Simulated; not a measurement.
This input was run:

```yaml
crystal:
  lattice:
    - [2.3988000139, 1.3849478338, 4.4627087]
    - [-2.3988000139, 1.3849478338, 4.4627087]
    - [0.0, -2.7698956675, 4.4627087]
  atoms:
    - { symbol: Al, position: [0.69319815, 0.69319815, 0.69319815] }
    - { symbol: Al, position: [0.30680185, 0.30680185, 0.30680185] }
    - { symbol: Al, position: [0.5, 0.5, 0.5] }
    - { symbol: Al, position: [0.0, 0.0, 0.0] }
    - { symbol: O, position: [0.10797252, 0.39603771, 0.72036147] }
    - { symbol: O, position: [0.27963853, 0.89202748, 0.60396229] }
    - { symbol: O, position: [0.60396229, 0.27963853, 0.89202748] }
    - { symbol: O, position: [0.39603771, 0.72036147, 0.10797252] }
    - { symbol: O, position: [0.72036147, 0.10797252, 0.39603771] }
    - { symbol: O, position: [0.89202748, 0.60396229, 0.27963853] }
hamiltonian:
  xc: r2scan
  pseudopotentials: { kind: paw }
kpoints:
  mp_grid: { grid: [5, 5, 5] }
  band_path:
    path:
      - [[0.0, 0.0, 0.0], [0.5, 0.0, 0.0], [0.5, 0.2308730922, -0.2308730922]]
      - [[0.7691269078, 0.5, 0.2308730922], [0.5, 0.5, 0.5], [0.0, 0.0, 0.0], [0.3654365461, 0.0, -0.3654365461]]
      - [[0.6345634539, 0.3654365461, 0.0], [0.5, 0.5, 0.0], [0.6345634539, 0.6345634539, 0.2308730922], [0.5, 0.5, 0.5]]
      - [[0.5, 0.0, 0.0], [0.7691269078, 0.3654365461, 0.3654365461]]
    npoints: 10
scf:
  occupations: { method: fermi_dirac, width: 0.05 }
  n_extra_bands: 25
output:
  forces: true
  stress: true
  eigenvalues: true
  fatbands: true
  write_density: true
  write_potential: true
  elf: true
  volumetric_format: npy
```

System: Al₂O₃, space group R-3, 10 atoms in the primitive cell.

r2SCAN, built-in PAW, no spin polarisation, no spin-orbit coupling, 5×5×5 k mesh, 500 eV cutoff, Fermi-Dirac smearing of 0.05 eV.

What does the calculation give for the electronic structure? The path is Γ–L–B1|B–Z–Γ–X|Q–F–P1–Z|L–P.

The material is gapped. The gap along this path is 6.93 eV, from the valence-band top between Γ and X to the conduction-band bottom at Γ; the smallest direct gap, at Γ, is only slightly larger at 6.95 eV. At Γ the top valence band lies only 0.03 eV lower. The top valence band spans 0.4 eV and the lowest conduction band 3.5 eV. The direct gaps are 10.74 eV at P, 10.74 eV at P1 and 10.64 eV at F.

The PAW data sets were made with another functional. LDA, GGA and most meta-GGA functionals understate gaps. The usual form of Al2O3 is corundum. In reduced coordinates of the cell that was run, L is (0.5, 0, 0), B1 is (0.5, 0.231, −0.231), B is (0.769, 0.5, 0.231), Z is (0.5, 0.5, 0.5), X is (0.365, 0, −0.365), Q is (0.635, 0.365, 0), F is (0.5, 0.5, 0), P1 is (0.635, 0.635, 0.231) and P is (0.769, 0.365, 0.365).

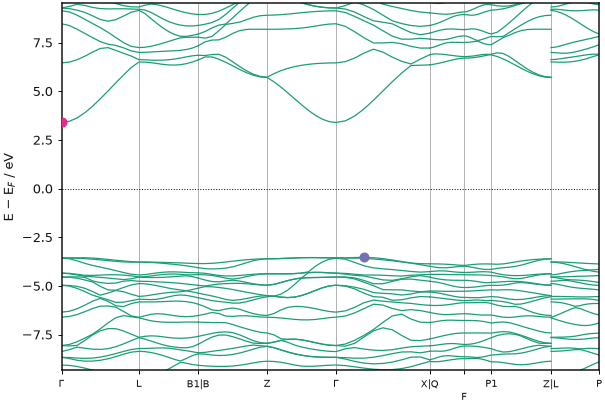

Band structure. Energies are counted from the Fermi level.

Cost: a run of the r2SCAN band structure behind this (10 atoms in its input) needed 12 s of wall time on 4 threads of Arm Neoverse V2, with a peak memory of 0.73 GiB. The command was `dft run input.yaml --threads 4 --pin off --max-ram 11264MiB --backend cpu --events-out ev --progress --plain --runs-dir out`. The host was shared, and the program was a development build.
